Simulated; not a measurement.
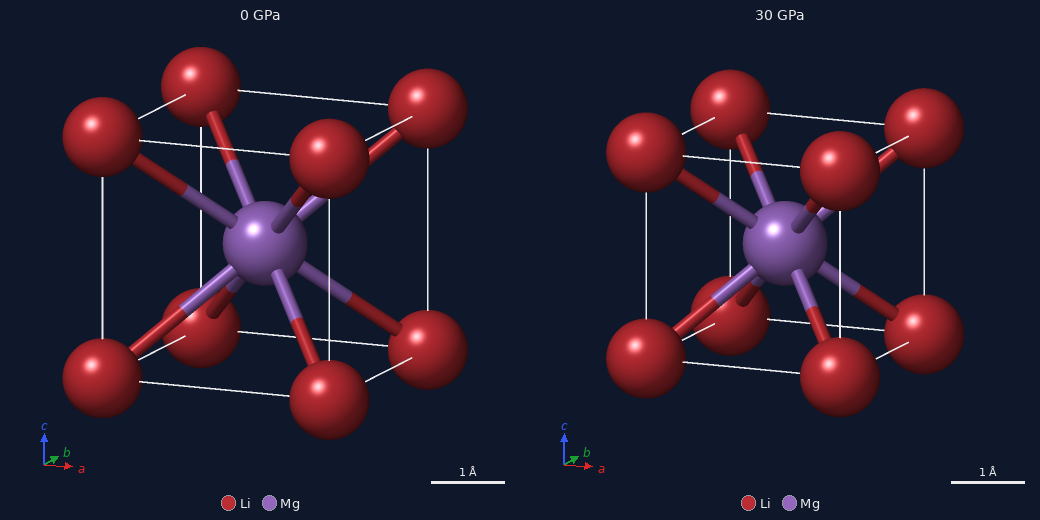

LiMg, caesium chloride (CsCl, B2) type, space group Pm-3m (No. 221), relaxed (cell and atoms) under a series of hydrostatic pressures; the conventional cell is drawn at the lowest and the highest, to one scale (sticks follow a distance rule). The start was a structure listed in the Materials Project. It needn't be the stable form of this composition.

Alike in all runs: unnamed code; functional PBEsol; potentials built-in PAW; cutoff 420 eV; k mesh 8 × 8 × 8 on the run's cell of 2 atoms; occupations fermi-dirac, width 0.05 eV; no spin polarisation; no spin-orbit coupling.

| pressure (GPa) | volume (Å³/atom) | a (Å) |
| --- | --- | --- |
| 0.0 | 19.875 | 3.413 |
| 2.0 | ? | ? |
| 5.0 | 17.195 | 3.252 |
| 10.0 | 15.624 | 3.150 |
| 20.0 | 13.652 | 3.011 |
| 30.0 | 12.395 | 2.916 |

**Fit a third-order Birch-Murnaghan equation to the rows given and use it to fill in the volume that is left out.**

The fit gives V0 = 19.88 Å³/atom, B0 = 27 GPa and B0′ = 3.7, which puts the volume at 2.0 GPa at 18.61 Å³/atom. The run gave volume 18.608 Å³/atom; a 3.339 Å.

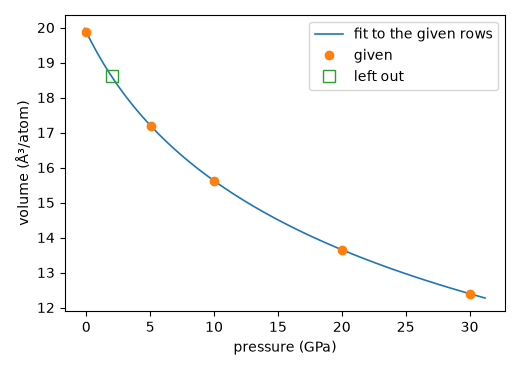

Volume against pressure, with the fit. The structure was kept in its own symmetry, so a change to another phase within this range wouldn't be seen.

Caveat: the plane-wave basis is chosen anew once the cell has moved, so the energies of steps on either side of that aren't comparable.

Time and hardware: 6 timed runs behind this (PBEsol cell relaxation; inputs of 2 atoms) needed 1.7 to 3.9 s of wall time each (median 2.6 s), on 2 threads of Arm Neoverse V2. Launch command: `dft run input.yaml --threads 2 --pin off --max-ram 5632MiB --backend cpu --events-out ev --progress --plain --runs-dir out`. The hosts were shared, so the times are rough. The program was a development build.
